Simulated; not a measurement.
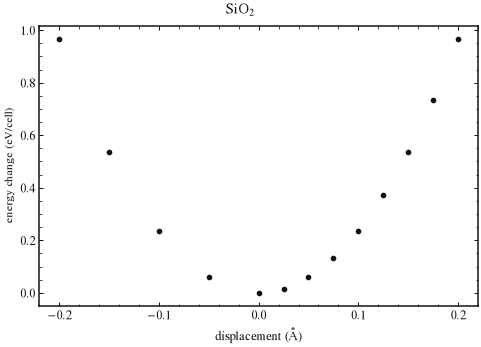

The plot gives the computed energy change against displacement for SiO₂, space group P4_2/mnm (No. 136).

Structure:
```xyz
6
Lattice="4.1854 0.0000 0.0000 0.0000 4.1854 0.0000 0.0000 0.0000 2.6687" Properties=species:S:1:pos:R:3 pbc="T T T"
Si    2.0927    2.0927    1.3344
Si    0.0000    0.0000    0.0000
O     2.9042    2.9042    0.0000
O     0.8115    3.3739    1.3344
O     1.2812    1.2812    0.0000
O     3.3739    0.8115    1.3344
```

Calculation: all atoms of one element of a crystal moved along a line, all else fixed, by plane-wave density functional theory with PAW datasets, free energies less that of the undisturbed cell; scalar-relativistic. Level: r2SCAN, no spin polarisation.

wave cutoff 500 eV; k mesh 6×6×8; occupations Gaussian; smearing width 0.05 eV; k shift (0, 0, 0) (mesh steps); start relaxed; moved element Si; direction (0, 0, −1) (Cartesian unit vector).

The points at displacement −0.15, −0.05, 0.1 and 0.2 follow from computed ones by symmetry.

> Does the undistorted structure sit at the bottom of the curve?

Yes: the energy rises on both sides of the starting structure, which is therefore a minimum along this path.

> What does the calculation give for the harmonic force constant k (E = k x²/2 near the start)?

47.1 eV/Å².

Timing: 9 of the runs behind this (r2SCAN single point; inputs of 6 atoms) took 4.7 to 5.7 s of wall time each (median 5.4 s), on 1 to 2 threads of Intel Xeon 6975P-C (Granite Rapids) or virtual AMD Turin (Zen 5). Launch command of the longest: `dft run input.yaml --threads 1 --pin off --max-ram 2560MiB --backend cpu --events-out ev --progress --plain --runs-dir out`. The hosts were shared with other jobs. The program was a development build.
